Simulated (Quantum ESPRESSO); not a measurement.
## Electronic-structure run of SiO₂ (part 1 of 2)

System: SiO₂ (P4₁2₁2, 12 atoms in the cell).
Method: Kohn-Sham DFT of a periodic cell, PBEsol, GBRV 1.5 PBEsol, no spin polarisation (Quantum ESPRESSO 7.5).

The structure derives from an entry of the Crystallography Open Database.

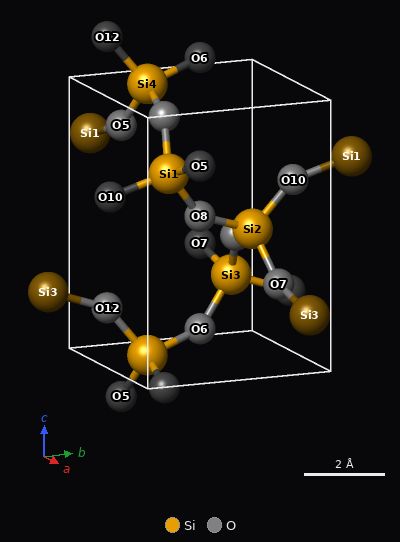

Fig. 1: The structure as given in the input (ball-and-stick view of the cell of the calculation, seen slightly off an axis; neighbours outside the cell are drawn fainter; atoms are numbered from 1 in the order of the input). An atom can appear more than once, as a periodic image. Near neighbours in the periodic cell (some may lie outside the picture): Si has 4 O at 1.60 to 1.61 Å; O has 2 Si at 1.60 to 1.61 Å.

### Summary

| quantity | value |
| --- | --- |
| outcome | converged |
| space group (tolerance 0.01 Å) | P4₁2₁2 (92) |
| electrons treated | 64 |
| free energy | −4046.3469 eV |
| Fermi energy | 5.317 eV |
| gap on the k-point mesh | 5.73 eV |
| gap on the band path | 5.73 eV |
| pressure | 4.28 GPa |
| largest force (length of the vector) | 0.329 eV/Å |
| hardware | 2 threads of Intel Xeon (Granite Rapids), 32 GiB of memory available, shared host |
| wall time | 3 min (CPU time 5.9 min) |
| peak memory | 0.76 GiB |

### Input
```
&CONTROL
  calculation = 'scf'
  prefix = 'pwscf'
  outdir = './tmp'
  pseudo_dir = './pseudo'
  tprnfor = .true.
  tstress = .true.
  disk_io = 'low'
/
&SYSTEM
  ibrav = 0
  celldm(1) = 8
  nat = 12
  ntyp = 2
  ecutwfc = 45
  ecutrho = 360
  nbnd = 43
  occupations = 'smearing'
  smearing = 'fd'
  degauss = 0.00367493
/
&ELECTRONS
  conv_thr = 2.4d-09
  electron_maxstep = 120
  mixing_beta = 0.5
/
ATOMIC_SPECIES
Si    28.0850 si_pbesol_v1.uspp.F.UPF
O     15.9990 o_pbesol_v1.2.uspp.F.UPF
CELL_PARAMETERS alat
  1.1768269441107   0.0000000000000   0.0000000000000
  0.0000000000000   1.1768269441107   0.0000000000000
  0.0000000000000   0.0000000000000   1.6447703757212
ATOMIC_POSITIONS crystal
Si     0.7989700000    0.2010300000    0.7500000000
Si     0.7010300000    0.7010300000    0.5000000000
Si     0.2010300000    0.7989700000    0.2500000000
Si     0.2989700000    0.2989700000    0.0000000000
O      0.1034700000    0.2398900000    0.8218700000
O      0.2601100000    0.6034700000    0.0718700000
O      0.8965300000    0.7601100000    0.3218700000
O      0.7398900000    0.3965300000    0.5718700000
O      0.6034700000    0.2601100000    0.9281300000
O      0.7601100000    0.8965300000    0.6781300000
O      0.3965300000    0.7398900000    0.4281300000
O      0.2398900000    0.1034700000    0.1781300000
K_POINTS automatic
6 6 4 0 0 0
```

### File bands.in
```
&CONTROL
  calculation = 'bands'
  prefix = 'pwscf'
  outdir = './tmp'
  pseudo_dir = './pseudo'
  disk_io = 'low'
  verbosity = 'high'
/
&SYSTEM
  ibrav = 0
  celldm(1) = 8
  nat = 12
  ntyp = 2
  ecutwfc = 45
  ecutrho = 360
  nbnd = 43
  occupations = 'smearing'
  smearing = 'fd'
  degauss = 0.00367493
/
&ELECTRONS
  conv_thr = 1d-08
  electron_maxstep = 120
  mixing_beta = 0.5
  diago_full_acc = .true.
  startingwfc = 'random'
/
ATOMIC_SPECIES
Si    28.0850 si_pbesol_v1.uspp.F.UPF
O     15.9990 o_pbesol_v1.2.uspp.F.UPF
CELL_PARAMETERS alat
  1.1768269441107   0.0000000000000   0.0000000000000
  0.0000000000000   1.1768269441107   0.0000000000000
  0.0000000000000   0.0000000000000   1.6447703757212
ATOMIC_POSITIONS crystal
Si     0.7989700000    0.2010300000    0.7500000000
Si     0.7010300000    0.7010300000    0.5000000000
Si     0.2010300000    0.7989700000    0.2500000000
Si     0.2989700000    0.2989700000    0.0000000000
O      0.1034700000    0.2398900000    0.8218700000
O      0.2601100000    0.6034700000    0.0718700000
O      0.8965300000    0.7601100000    0.3218700000
O      0.7398900000    0.3965300000    0.5718700000
O      0.6034700000    0.2601100000    0.9281300000
O      0.7601100000    0.8965300000    0.6781300000
O      0.3965300000    0.7398900000    0.4281300000
O      0.2398900000    0.1034700000    0.1781300000
K_POINTS crystal
60
 0.0000000000  0.0000000000  0.0000000000 1
 0.0000000000  0.0833333333  0.0000000000 1
 0.0000000000  0.1666666667  0.0000000000 1
 0.0000000000  0.2500000000  0.0000000000 1
 0.0000000000  0.3333333333  0.0000000000 1
 0.0000000000  0.4166666667  0.0000000000 1
 0.0000000000  0.5000000000  0.0000000000 1
 0.0833333333  0.5000000000  0.0000000000 1
 0.1666666667  0.5000000000  0.0000000000 1
 0.2500000000  0.5000000000  0.0000000000 1
 0.3333333333  0.5000000000  0.0000000000 1
 0.4166666667  0.5000000000  0.0000000000 1
 0.5000000000  0.5000000000  0.0000000000 1
 0.4444444444  0.4444444444  0.0000000000 1
 0.3888888889  0.3888888889  0.0000000000 1
 0.3333333333  0.3333333333  0.0000000000 1
 0.2777777778  0.2777777778  0.0000000000 1
 0.2222222222  0.2222222222  0.0000000000 1
 0.1666666667  0.1666666667  0.0000000000 1
 0.1111111111  0.1111111111  0.0000000000 1
 0.0555555556  0.0555555556  0.0000000000 1
 0.0000000000  0.0000000000  0.0000000000 1
 0.0000000000  0.0000000000  0.1250000000 1
 0.0000000000  0.0000000000  0.2500000000 1
 0.0000000000  0.0000000000  0.3750000000 1
 0.0000000000  0.0000000000  0.5000000000 1
 0.0000000000  0.0833333333  0.5000000000 1
 0.0000000000  0.1666666667  0.5000000000 1
 0.0000000000  0.2500000000  0.5000000000 1
 0.0000000000  0.3333333333  0.5000000000 1
 0.0000000000  0.4166666667  0.5000000000 1
 0.0000000000  0.5000000000  0.5000000000 1
 0.0714285714  0.5000000000  0.5000000000 1
 0.1428571429  0.5000000000  0.5000000000 1
 0.2142857143  0.5000000000  0.5000000000 1
 0.2857142857  0.5000000000  0.5000000000 1
 0.3571428571  0.5000000000  0.5000000000 1
 0.4285714286  0.5000000000  0.5000000000 1
 0.5000000000  0.5000000000  0.5000000000 1
 0.4500000000  0.4500000000  0.5000000000 1
 0.4000000000  0.4000000000  0.5000000000 1
 0.3500000000  0.3500000000  0.5000000000 1
 0.3000000000  0.3000000000  0.5000000000 1
 0.2500000000  0.2500000000  0.5000000000 1
 0.2000000000  0.2000000000  0.5000000000 1
 0.1500000000  0.1500000000  0.5000000000 1
 0.1000000000  0.1000000000  0.5000000000 1
 0.0500000000  0.0500000000  0.5000000000 1
 0.0000000000  0.0000000000  0.5000000000 1
 0.0000000000  0.5000000000  0.0000000000 1
 0.0000000000  0.5000000000  0.1250000000 1
 0.0000000000  0.5000000000  0.2500000000 1
 0.0000000000  0.5000000000  0.3750000000 1
 0.0000000000  0.5000000000  0.5000000000 1
 0.5000000000  0.5000000000  0.0000000000 1
 0.5000000000  0.5000000000  0.1000000000 1
 0.5000000000  0.5000000000  0.2000000000 1
 0.5000000000  0.5000000000  0.3000000000 1
 0.5000000000  0.5000000000  0.4000000000 1
 0.5000000000  0.5000000000  0.5000000000 1
```

Launch command:
```bash
OMP_NUM_THREADS=1 mpirun -n 2 pw.x -nk 2 -in pw.in > pw.out
OMP_NUM_THREADS=1 mpirun -n 2 pw.x -nk 2 -in bands.in > bands.out
```

### Log
```
This program is part of the open-source Quantum ESPRESSO suite
     for quantum simulation of materials; please cite
         "P. Giannozzi et al., J. Phys.:Condens. Matter 21 395502 (2009);
         "P. Giannozzi et al., J. Phys.:Condens. Matter 29 465901 (2017);
         "P. Giannozzi et al., J. Chem. Phys. 152 154105 (2020);
          URL
     in publications or presentations arising from this work. More details at

     Message from routine setup:
     using ibrav=0 with symmetry is DISCOURAGED, use correct ibrav instead

     K-points division:     npool     =       2
     Subspace diagonalization in iterative solution of the eigenvalue problem:
     a serial algorithm will be used

     G-vector sticks info
     --------------------
     sticks:   dense  smooth     PW     G-vecs:    dense   smooth      PW
     Sum        2545    1273    373               134575    47465    7475

     Using Slab Decomposition

     bravais-lattice index     =            0
     lattice parameter (alat)  =       8.0000  a.u.
     unit-cell volume          =    1166.2736 (a.u.)^3
     number of atoms/cell      =           12
     number of atomic types    =            2
     number of electrons       =        64.00
     number of Kohn-Sham states=           43
     kinetic-energy cutoff     =      45.0000  Ry
     charge density cutoff     =     360.0000  Ry
     scf convergence threshold =      2.4E-09
     mixing beta               =       0.5000
     number of iterations used =            8  plain     mixing
     Exchange-correlation= SLA  PW   PSX  PSC
                           (   1   4  10   8   0   0   0)

     celldm(1)=   8.000000  celldm(2)=   0.000000  celldm(3)=   0.000000
     celldm(4)=   0.000000  celldm(5)=   0.000000  celldm(6)=   0.000000

     crystal axes: (cart. coord. in units of alat)
               a(1) = (   1.176827   0.000000   0.000000 )
               a(2) = (   0.000000   1.176827   0.000000 )
               a(3) = (   0.000000   0.000000   1.644770 )

     reciprocal axes: (cart. coord. in units 2 pi/alat)
               b(1) = (  0.849743  0.000000  0.000000 )
               b(2) = (  0.000000  0.849743  0.000000 )
               b(3) = (  0.000000  0.000000  0.607988 )

     PseudoPot. # 1 for Si read from file:
     si_pbesol_v1.uspp.F.UPF
     Pseudo is Ultrasoft + core correction, Zval =  4.0
     Generated by new atomic code, or converted to UPF format
     Using radial grid of  899 points,  6 beta functions with:
                l(1) =   0
                l(2) =   0
                l(3) =   1
                l(4) =   1
                l(5) =   2
                l(6) =   2
     Q(r) pseudized with  8 coefficients,  rinner =    0.900   0.900   0.900
                                                       0.900   0.900

     PseudoPot. # 2 for O  read from file:
     o_pbesol_v1.2.uspp.F.UPF
     Pseudo is Ultrasoft + core correction, Zval =  6.0
     Generated by new atomic code, or converted to UPF format
     Using radial grid of  737 points,  5 beta functions with:
                l(1) =   0
                l(2) =   0
                l(3) =   1
                l(4) =   1
                l(5) =   2
     Q(r) pseudized with  8 coefficients,  rinner =    0.900   0.900   0.900
                                                       0.900   0.900

     atomic species   valence    mass     pseudopotential
     Si                4.00    28.08500     Si( 1.00)
     O                 6.00    15.99900     O ( 1.00)

      8 Sym. Ops. (no inversion) found ( 6 have fractional translation)

   Cartesian axes

     site n.     atom                  positions (alat units)
         1        Si     tau(   1) = (   0.9402494   0.2365775   1.2335778  )
         2        Si     tau(   2) = (   0.8249910   0.8249910   0.8223852  )
         3        Si     tau(   3) = (   0.2365775   0.9402494   0.4111926  )
         4        Si     tau(   4) = (   0.3518360   0.3518360   0.0000000  )
         5        O      tau(   5) = (   0.1217663   0.2823090   1.3517874  )
         6        O      tau(   6) = (   0.3061045   0.7101798   0.1182096  )
         7        O      tau(   7) = (   1.0550607   0.8945179   0.5294022  )
         8        O      tau(   8) = (   0.8707225   0.4666472   0.9405948  )
         9        O      tau(   9) = (   0.7101798   0.3061045   1.5265607  )
        10        O      tau(  10) = (   0.8945179   1.0550607   1.1153681  )
        11        O      tau(  11) = (   0.4666472   0.8707225   0.7041755  )
        12        O      tau(  12) = (   0.2823090   0.1217663   0.2929829  )

     number of k points=    30  Fermi-Dirac smearing, width (Ry)=  0.0037
                       cart. coord. in units 2pi/alat
        k(    1) = (   0.0000000   0.0000000   0.0000000), wk =   0.0138889
        k(    2) = (   0.0000000   0.0000000   0.1519969), wk =   0.0277778
        k(    3) = (   0.0000000   0.0000000  -0.3039938), wk =   0.0138889
        k(    4) = (   0.0000000   0.1416238   0.0000000), wk =   0.0555556
        k(    5) = (   0.0000000   0.1416238   0.1519969), wk =   0.1111111
        k(    6) = (   0.0000000   0.1416238  -0.3039938), wk =   0.0555556
        k(    7) = (   0.0000000   0.2832475   0.0000000), wk =   0.0555556
        k(    8) = (   0.0000000   0.2832475   0.1519969), wk =   0.1111111
        k(    9) = (   0.0000000   0.2832475  -0.3039938), wk =   0.0555556
        k(   10) = (   0.0000000  -0.4248713   0.0000000), wk =   0.0277778
        k(   11) = (   0.0000000  -0.4248713   0.1519969), wk =   0.0555556
        k(   12) = (   0.0000000  -0.4248713  -0.3039938), wk =   0.0277778
        k(   13) = (   0.1416238   0.1416238   0.0000000), wk =   0.0555556
        k(   14) = (   0.1416238   0.1416238   0.1519969), wk =   0.1111111
        k(   15) = (   0.1416238   0.1416238  -0.3039938), wk =   0.0555556
        k(   16) = (   0.1416238   0.2832475   0.0000000), wk =   0.1111111
        k(   17) = (   0.1416238   0.2832475   0.1519969), wk =   0.2222222
        k(   18) = (   0.1416238   0.2832475  -0.3039938), wk =   0.1111111
        k(   19) = (   0.1416238  -0.4248713   0.0000000), wk =   0.0555556
        k(   20) = (   0.1416238  -0.4248713   0.1519969), wk =   0.1111111
        k(   21) = (   0.1416238  -0.4248713  -0.3039938), wk =   0.0555556
        k(   22) = (   0.2832475   0.2832475   0.0000000), wk =   0.0555556
        k(   23) = (   0.2832475   0.2832475   0.1519969), wk =   0.1111111
        k(   24) = (   0.2832475   0.2832475  -0.3039938), wk =   0.0555556
        k(   25) = (   0.2832475  -0.4248713   0.0000000), wk =   0.0555556
        k(   26) = (   0.2832475  -0.4248713   0.1519969), wk =   0.1111111
        k(   27) = (   0.2832475  -0.4248713  -0.3039938), wk =   0.0555556
        k(   28) = (  -0.4248713  -0.4248713   0.0000000), wk =   0.0138889
        k(   29) = (  -0.4248713  -0.4248713   0.1519969), wk =   0.0277778
        k(   30) = (  -0.4248713  -0.4248713  -0.3039938), wk =   0.0138889

     Dense  grid:   134575 G-vectors     FFT dimensions: (  60,  60,  80)

     Smooth grid:    47465 G-vectors     FFT dimensions: (  48,  48,  60)

     Check: negative core charge=   -0.000001

     Initial potential from superposition of free atoms

     starting charge      63.9974, renormalised to      64.0000
     Starting wfcs are   48 randomized atomic wfcs

     Self-consistent Calculation

     iteration #  1     ecut=    45.00 Ry     beta= 0.50
     Davidson diagonalization with overlap
     ethr =  1.00E-02,  avg # of iterations =  3.7

     total energy              =    -296.49704343 Ry
     estimated scf accuracy    <       3.07033240 Ry

     iteration #  2     ecut=    45.00 Ry     beta= 0.50
     Davidson diagonalization with overlap
     ethr =  4.80E-03,  avg # of iterations =  2.2

     total energy              =    -297.36495360 Ry
     estimated scf accuracy    <       0.30485615 Ry

     iteration #  3     ecut=    45.00 Ry     beta= 0.50
     Davidson diagonalization with overlap
     ethr =  4.76E-04,  avg # of iterations =  4.6

     total energy              =    -297.39607152 Ry
     estimated scf accuracy    <       0.02512255 Ry

     iteration #  4     ecut=    45.00 Ry     beta= 0.50
     Davidson diagonalization with overlap
     ethr =  3.93E-05,  avg # of iterations =  6.5

     total energy              =    -297.40063509 Ry
     estimated scf accuracy    <       0.00939606 Ry

     iteration #  5     ecut=    45.00 Ry     beta= 0.50
     Davidson diagonalization with overlap
     ethr =  1.47E-05,  avg # of iterations =  2.6

     total energy              =    -297.40058679 Ry
     estimated scf accuracy    <       0.00155245 Ry

     iteration #  6     ecut=    45.00 Ry     beta= 0.50
     Davidson diagonalization with overlap
     ethr =  2.43E-06,  avg # of iterations =  4.3

     total energy              =    -297.40099071 Ry
     estimated scf accuracy    <       0.00000987 Ry

     iteration #  7     ecut=    45.00 Ry     beta= 0.50
     Davidson diagonalization with overlap
     ethr =  1.54E-08,  avg # of iterations =  5.0

     total energy              =    -297.40101260 Ry
     estimated scf accuracy    <       0.00000149 Ry

     iteration #  8     ecut=    45.00 Ry     beta= 0.50
     Davidson diagonalization with overlap
     ethr =  2.33E-09,  avg # of iterations =  2.0

     total energy              =    -297.40101285 Ry
     estimated scf accuracy    <       0.00000003 Ry

     iteration #  9     ecut=    45.00 Ry     beta= 0.50
     Davidson diagonalization with overlap
     ethr =  3.93E-11,  avg # of iterations =  2.5

     total energy              =    -297.40101286 Ry
     estimated scf accuracy    <          6.9E-09 Ry

     iteration # 10     ecut=    45.00 Ry     beta= 0.50
     Davidson diagonalization with overlap
     ethr =  1.08E-11,  avg # of iterations =  2.0

     End of self-consistent calculation

          k = 0.0000 0.0000 0.0000 (  5921 PWs)   bands (ev):

   -18.1578 -17.2394 -17.2394 -16.0399 -15.9881 -15.9846 -15.9706 -15.9706
    -8.3390  -6.1994  -6.1994  -4.6108  -4.4845  -4.4845  -3.9806  -3.8125
    -1.7618  -1.7396  -1.7396  -1.1795  -1.0941  -0.8212  -0.5941  -0.5487
    -0.5487  -0.0794  -0.0794   0.0514   0.5902   0.9826   0.9826   1.2522
     6.9850  10.0342  10.0342  10.4598  10.4598  10.8588  11.1502  12.3425
    12.4048  12.4050  12.6608

          k = 0.0000 0.0000 0.1520 (  5940 PWs)   bands (ev):

   -18.0937 -17.6127 -16.8281 -16.1487 -15.9861 -15.9820 -15.9747 -15.9712
    -8.1588  -6.9673  -5.4994  -4.7009  -4.4561  -4.3740  -4.0869  -3.9192
    -1.7127  -1.7031  -1.6116  -1.1219  -1.0220  -0.7975  -0.7497  -0.6341
    -0.5900  -0.4637   0.1761   0.3732   0.6366   0.7896   0.9495   1.1357
     7.3291   9.3185  10.2251  10.5602  10.8804  10.8945  10.9896  12.0908
    12.1832  12.3626  12.6407

          k = 0.0000 0.0000-0.3040 (  5908 PWs)   bands (ev):

   -17.9066 -17.9066 -16.4382 -16.4382 -15.9808 -15.9808 -15.9761 -15.9761
    -7.6647  -7.6647  -4.9867  -4.9867  -4.2979  -4.2979  -4.1562  -4.1562
    -1.6605  -1.6605  -1.3027  -1.3027  -0.8674  -0.8674  -0.7044  -0.7044
    -0.7018  -0.7018   0.4614   0.4614   0.7383   0.7383   0.8540   0.8540
     8.2165   8.2165  10.6369  10.6369  10.8330  10.8330  11.5759  11.5759
    11.8715  11.8715  12.7626

          k = 0.0000 0.1416 0.0000 (  5930 PWs)   bands (ev):
```
